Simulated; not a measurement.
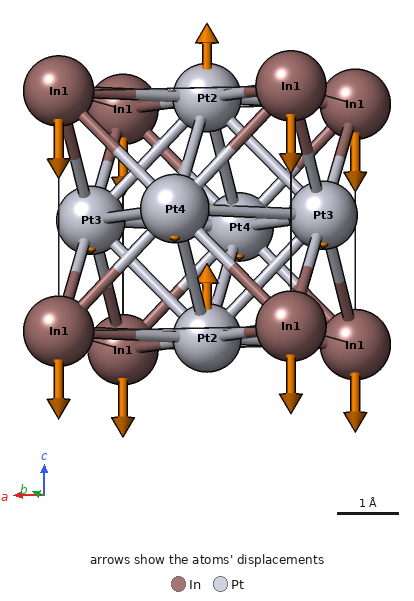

Normal modes of crystalline InPt3, at the zone centre. The optical levels lie at 105 (×3), 119 (×3), 191 (×3) cm⁻¹. One mode is drawn. The orange arrows give the relative displacements of the atoms. Style: ball-and-stick. Shown: the cell of the calculation, from a free direction.

These are results of DFT LDA, scalar-relativistic, plane waves, PAW, not measurements. Settings: plane-wave cutoff 420 eV; k-point mesh 10 × 10 × 10; occupations fermi dirac; smearing width 0.15 eV; no spin polarisation.

The frequencies depend somewhat on the k-mesh and the smearing.

> Which of these frequencies is the drawn mode's?

The level at 119 cm⁻¹. This is the T₁u mode (triply degenerate; one member of the set is drawn), optical level 2 of 3, counted from below, infrared-active by symmetry. All motion is along c; the kinetic energy is shared as Pt 52 %, In 48 %. The crystal is a metal, so free carriers screen the infrared response.

A run of the LDA phonon calculation behind this took 2.1 min (wall time) on one thread of Intel Xeon Platinum 8375C (Ice Lake), with a peak memory of 1.8 GiB. The host was shared with other jobs. The program was a development build.
